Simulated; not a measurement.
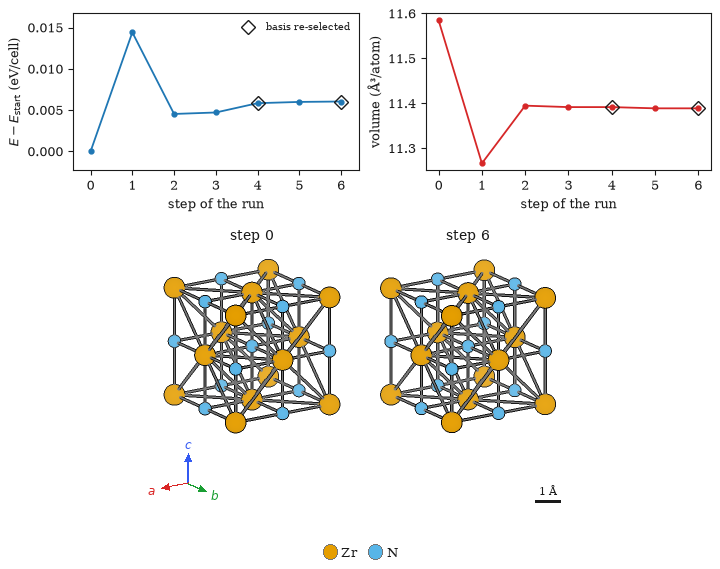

First and last geometry of a relaxation of a crystal of ZrN (set up in Fm-3m), with the history of the run. A ball-and-stick model of the conventional cell (4 times the calculation's cell), seen from a free direction. Lengths and directions refer to the drawn axes.

Case: relaxed at 5 GPa.

All numbers below come from an electronic-structure code, DFT LDA, scalar-relativistic, plane waves, PAW. Settings: plane-wave cutoff 420 eV; k-point mesh 16 × 16 × 16; occupations fermi dirac; smearing width 0.15 eV; target pressure 5 GPa; no spin polarisation; cell and atoms relaxed; force threshold 0.001 eV/Å; at most 60 steps.

Q: What do the curves and the structures tell?

A: It converged. The energy rises by 6.0 meV per cell of the calculation in 4 accepted moves (6 points after the start). With the target pressure of 5 GPa, the enthalpy E + pV changes by −6.2 meV per cell of the calculation. All forces vanish by symmetry, so only the cell relaxes. Pressure: 0.00 GPa at the start and 5.00 GPa at the end. The SCF was repeated twice at an unchanged geometry on a basis and grid sized afresh for the cell, which shifted the energy by 1.1 meV per cell of the calculation at most. The atoms keep their places relative to the cell (all moves are under 0.005 Å). Cell: a = b = c 4.525 → 4.500 Å (−0.6 %). Volume −1.7 %. Some distances before and after: Zr–Zr 3.200 → 3.182 Å, N–Zr 2.263 → 2.250 Å. The space group stays Fm-3m (No. 225). The run took 21 s on 1 thread of Intel(R) Xeon(R) Platinum 8259CL CPU @ 2.50GHz (Skylake/Cascade Lake) (shared host), peak memory 0.41 GiB.

| step | E − E(0), meV/atom | pressure, GPa | volume, Å³/atom | note |
| --- | --- | --- | --- | --- |
| 0 | 0.00 | 0.00 | 11.584 |  |
| 1 | 7.21 | 8.48 | 11.266 |  |
| 2 | 2.27 | 4.91 | 11.395 |  |
| 3 | 2.36 | 5.00 | 11.392 |  |
| 4 | 2.92 | 4.93 | 11.392 | same geometry, new basis |
| 5 | 3.00 | 5.00 | 11.389 |  |
| 6 | 3.02 | 5.00 | 11.389 | same geometry, new basis |
